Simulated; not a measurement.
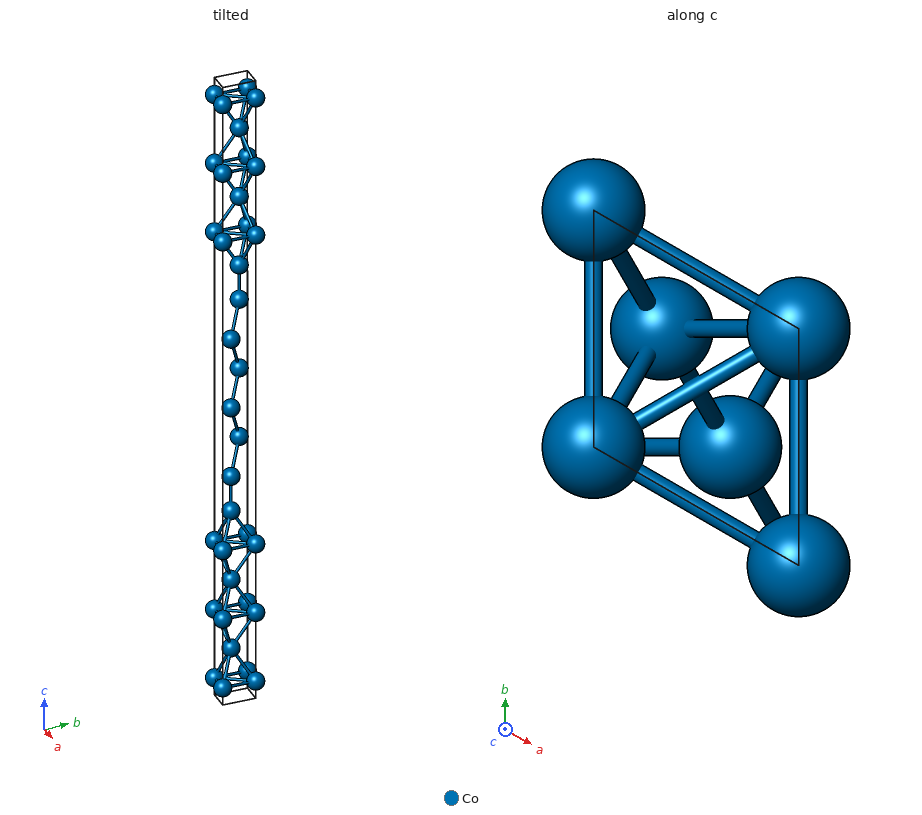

The image is a ball-and-stick drawing of a crystal, viewed slightly off an axis and along the c axis. The conventional unit cell is outlined; an atom on or near a face, edge or corner is repeated at each equivalent position. Cell: a = 2.49 Å, b = 2.49 Å, c = 36.30 Å, α = 90.00°, β = 90.00°, γ = 120.00°.

The cell started as a structure listed in the Materials Project. The cell was then strained or its atoms displaced on purpose. It was run through an electronic-structure code as a DFT input.

Notes on the structure:

The element is cobalt. The structure has R-3m (No. 166) symmetry and a rhombohedral (trigonal R) lattice. The cell holds 18 atoms. Co takes three kinds of site: 6c with twelve Co in an anticuboctahedral arrangement at about 2.5 Å; 6c with ten Co at about 2.0 to 2.5 Å; 6c with twelve Co in an anticuboctahedral arrangement at about 2.5 Å. The bonds build a three-dimensional framework.

The calculation: DFT PBE, scalar-relativistic, plane waves, PAW, with 420 eV cutoff, k-points about 0.11 Å⁻¹ apart, Gaussian smearing of 0.15 eV, collinear spins.

Which atoms carry magnetic moments in this run, and how do they order?

The state reached is ferromagnetic. Sizes: Co 1.6 to 1.7 μB; net moment 9.6 μB in the run's cell of 6 atoms.

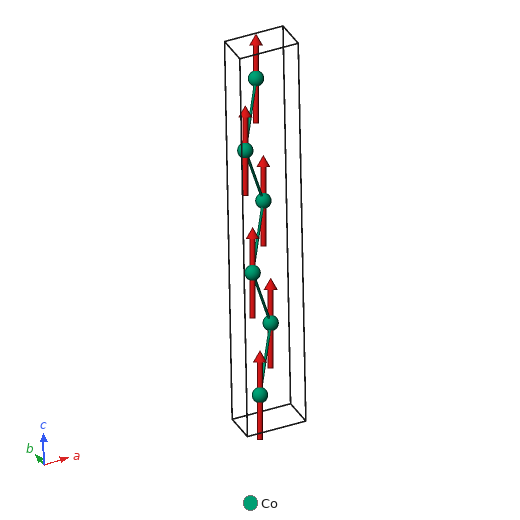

Site moments above 0.25 μB as arrows, small induced ones on non-metal atoms left out (red along the largest or up, blue against, purple across). The run's cell of 6 atoms is drawn, so axes and origin can differ from the first picture.

How large a gap does the method give, if there is one?

No gap: in this calculation bands cross the Fermi level.

Are forces and stress small enough to call this relaxed?

No. The largest force is 2.50 eV/Å, on Co. The pressure is 5.4 GPa, so the cell would expand. The stress isn't hydrostatic: its largest component is 15.8 GPa in size.

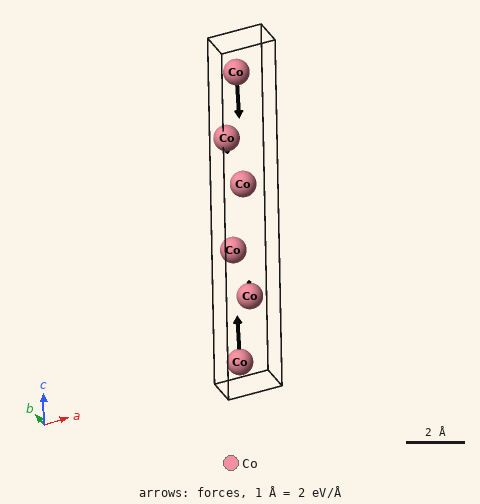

The forces as arrows. The run's cell of 6 atoms is drawn, so axes and origin can differ from the first picture.

Timing: the PBE single point behind this (6 atoms in its input) took 2.6 min (wall time) on 2 threads of AMD EPYC 9R45 (Zen 5), with a peak memory of 4.3 GiB. The command was `dft run input.yaml --threads 2 --pin off --max-ram 5120MiB --backend cpu --events-out ev --progress --plain --runs-dir out`. The host was shared, and the program was a development build.
